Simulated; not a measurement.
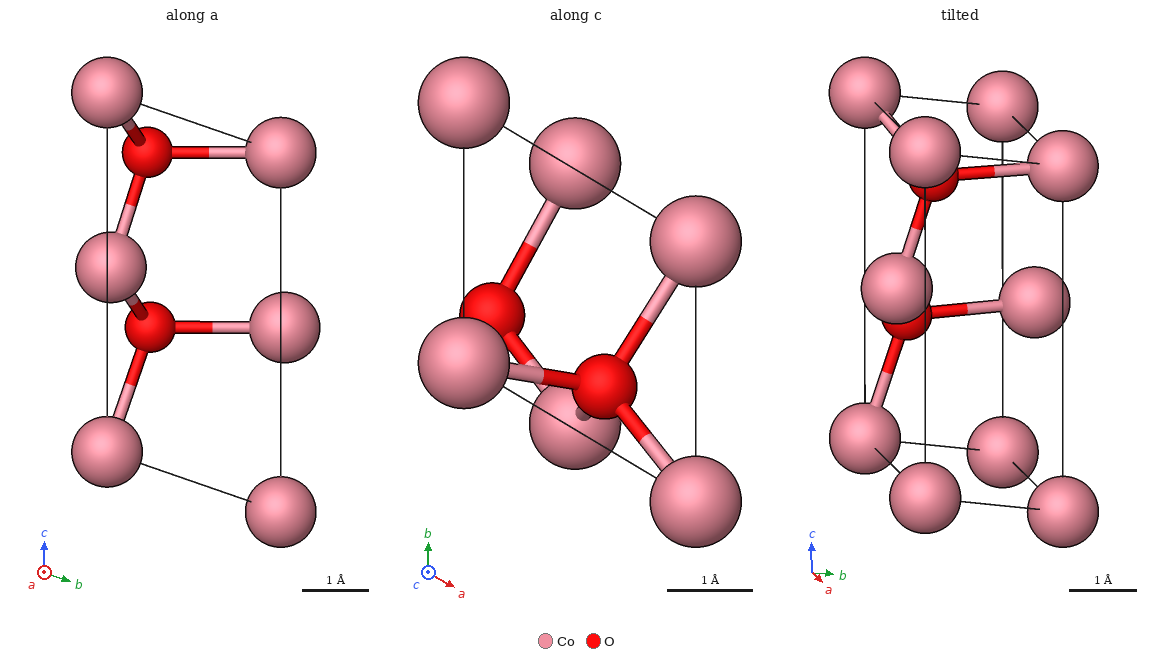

View along the a axis, along the c axis and slightly off an axis, drawn as a ball-and-stick model. The unit cell is outlined; an atom on or near a face, edge or corner is repeated at each equivalent position.

Its composition is CoO. Apart from translations it has no symmetry (space group P1). It is a distorted form of a face-centred cubic structure, space group F-43m (No. 216) within 0.45 Å: zinc blende (sphalerite type). With Z = 2, the cell contains 2 Co, 2 O. The coordination shell of Co holds four O in a distorted tetrahedral arrangement at about 1.8 to 2.0 Å. O is linked to four Co in a distorted tetrahedral arrangement at about 1.8 to 2.0 Å. The bonds build a three-dimensional framework.

The cell started as a structure listed in the Materials Project. The cell was then strained or its atoms displaced on purpose. It was set up as input for a calculation with the program.

The PBE single point behind this (4 atoms in its input) was stopped at its time limit after 3.3 min of wall time on one thread of Intel Xeon at 2.5 GHz (Skylake/Cascade Lake), with a peak memory of 1.2 GiB. The host was shared with other jobs. The program was a development build.
